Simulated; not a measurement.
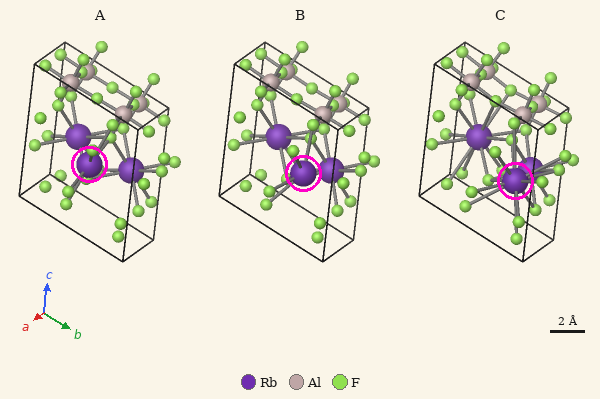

3 geometries from a converged minimum-energy path of a defect cell of composition Rb3Al4F16 (cell charge −1) with a Rb vacancy (23 atoms in the cell), shuffled. Style: ball-and-stick. Shown: the reduced simulation cell (origin moved), slightly off an axis. The moving atom is ringed, with any periodic copies. Lengths and directions refer to the drawn axes. Bonds to atoms that aren't drawn are left out.

Theory: DFT PBE, scalar-relativistic, plane waves, PAW. Settings: plane-wave cutoff 420 eV; k-point mesh 4 × 4 × 4; Gaussian smearing 0.05 eV; 3 movable images; climbing image; force threshold 0.05 eV/Å; iteration limit 60.

Question: Which frame is the top of the path?

Answer: A. In order along the path, whose images run from 0 to 4: C (image 0, 0.00 eV), B (image 1, +0.18 eV), A (image 2, +0.40 eV). It is a vacancy jump: a nearby atom moves into the empty site and leaves its own site empty. A Rb atom travels furthest, 3.72 Å from end to end, along −b, on a straight line. At the highest image its nearest neighbour (F) is 2.66 Å away, against 3.01 Å at the start, and the surrounding atoms stand up to 0.17 Å off the mean of their end positions.

Limits of the set-up: the periodic images lie only 7.4 Å apart, so the values are limited by the cell's size; the cell is charged, on a uniform background, and energies carry no finite-size correction.

Cost: 23 min on 4 threads of Arm Neoverse N1 (shared host), peak memory 3.6 GiB.
